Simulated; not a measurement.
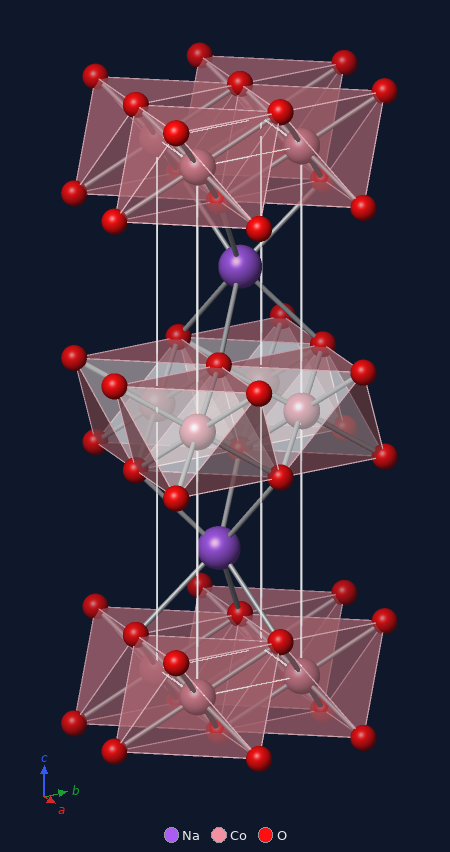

Shown here is a polyhedral view of the crystal, taken slightly off an axis. Atoms at the boundary of the conventional unit cell (the box) are drawn once for each face, edge or corner they touch. Some atoms of the next cells are drawn as well.

NaCoO$_{2}$, space group P6_3/mmc (No. 194), a = 2.876 Å, b = 2.876 Å, c = 10.416 Å, α = 90.00°, β = 90.00°, γ = 120.00°. Origin of the cell: a structure listed in the Materials Project. Earlier steps of the study, as a rule a relaxation of our own, may have changed the cell and positions, so they can lie some per cent off the listed ones. The program was used for an electronic-structure calculation on it.

This one geometry was computed with an electronic-structure code (DFT, plane waves, PAW) at four levels of theory: r2SCAN, PBE0, PBE and HSE06. It was relaxed beforehand with r2SCAN.

Which level gives the highest pressure at this volume, and what does that say about its equilibrium volume?

Answer. Highest: PBE (6.3 GPa), which points to the largest equilibrium volume. Lowest, with the smallest volume: PBE0 (-1.5 GPa) and HSE06 (-1.4 GPa). Levels within 0.5 GPa of each other can't be told apart.

How does the band gap change with the level of theory?

Answer. PBE: a gap of 0.93 eV, indirect; r2SCAN: a gap of 1.72 eV, indirect; HSE06: a gap of 4.04 eV, indirect; PBE0: a gap of 4.82 eV, indirect.

Collect the results in a table.

Answer.
| level | cutoff (eV) | k-mesh of the run's cell | gap (eV) | pressure (GPa) |
| --- | --- | --- | --- | --- |
| r2SCAN | 500 | 12×12×4 | 1.72 | 0.0 |
| PBE0 | 420 | 6×6×2 | 4.82 | -1.5 |
| PBE | 420 | 12×12×4 | 0.93 | 6.3 |
| HSE06 | 420 | 6×6×2 | 4.04 | -1.4 |

Gaps are taken on the k-mesh or band path of each run.

Wall-clock times with 8 atoms in the input: PBE band structure, 5 s; r2SCAN single point, 7.6 s; PBE0 single point, 62 s; HSE06 single point, 63 s. They ran on 4 threads of Arm Neoverse V1. Launch command: `dft run input.yaml --threads 4 --pin off --max-ram 5529MiB --backend cpu --events-out ev --progress --plain --runs-dir out`. Each time covers all that its run computed. The hosts were shared with other jobs. The program was a development build.
